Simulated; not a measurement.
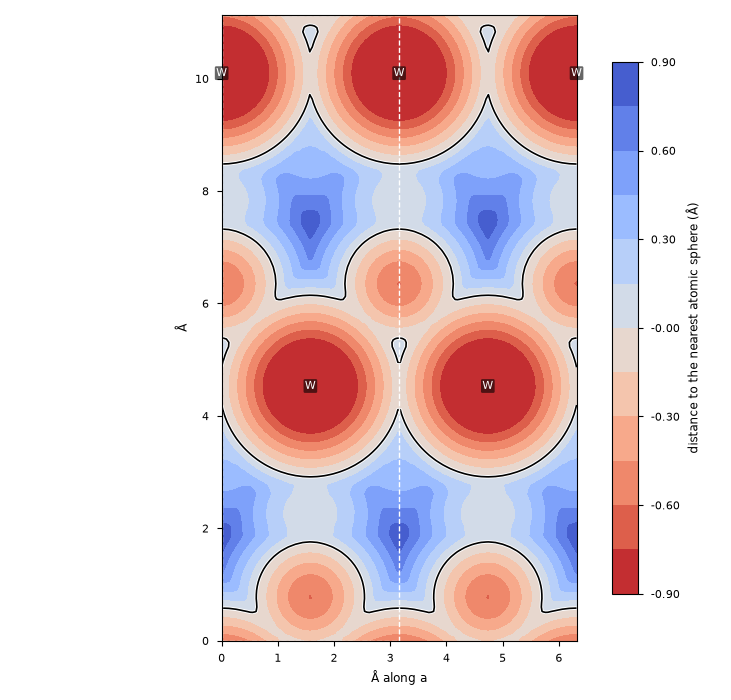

Map of the distance to the nearest atomic sphere in P2W (Cmc2_1, No. 36), computed on the section z = 0.476 (parallel to a and b; the dashed line is one cell). The black line marks the spheres' surfaces; positive values are empty space; unlabelled circles belong to atoms above or below the section.

The atoms' radii are covalent radii (Cordero): P 1.07 Å, W 1.62 Å.

The cell is taken from the end point of a relaxation (final pressure about 5 GPa) with DFT, PAW plane waves, pbe.

```xyz
12
Lattice="3.1572 0.0000 0.0000 0.0000 11.1329 0.0000 0.0000 0.0000 4.9612" Properties=species:S:1:pos:R:3 pbc="T T T"
P     0.0000    4.7807    4.3822
P     1.5786    0.7858    1.9016
P     0.0000    3.3070    0.9938
P     1.5786    2.2595    3.4744
W     0.0000    1.0348    4.9581
W     1.5786    4.5317    2.4775
P     1.5786   10.3471    4.3822
P     0.0000    6.3522    1.9016
P     1.5786    8.8734    0.9938
P     0.0000    7.8259    3.4744
W     1.5786    6.6012    4.9581
W     0.0000   10.0981    2.4775
```

Where is the largest hole in this section, and how large is it?

At 0.000, 0.170, 0.476 (fractional), where the distance reaches 0.90 Å; it is enclosed by 5 P + 1 W (then 2 W). It is the largest hole of the crystal.

How much of the crystal lies outside the spheres?

About 37 % of the cell's volume, and 38 % of this section's area.

What can pass through?

The largest sphere that fits anywhere has a diameter of 1.79 Å; the largest that can travel through the crystal, about 1.2 Å.

Run time: the run behind this (6 atoms in its input) took 52 s (wall time) on 2 threads of Arm Neoverse V1. The command was `dft run input.yaml --threads 2 --pin off --max-ram 3584MiB --backend cpu --events-out ev --progress --plain --runs-dir out`. The host was shared, so the time is rough. The program was a development build.
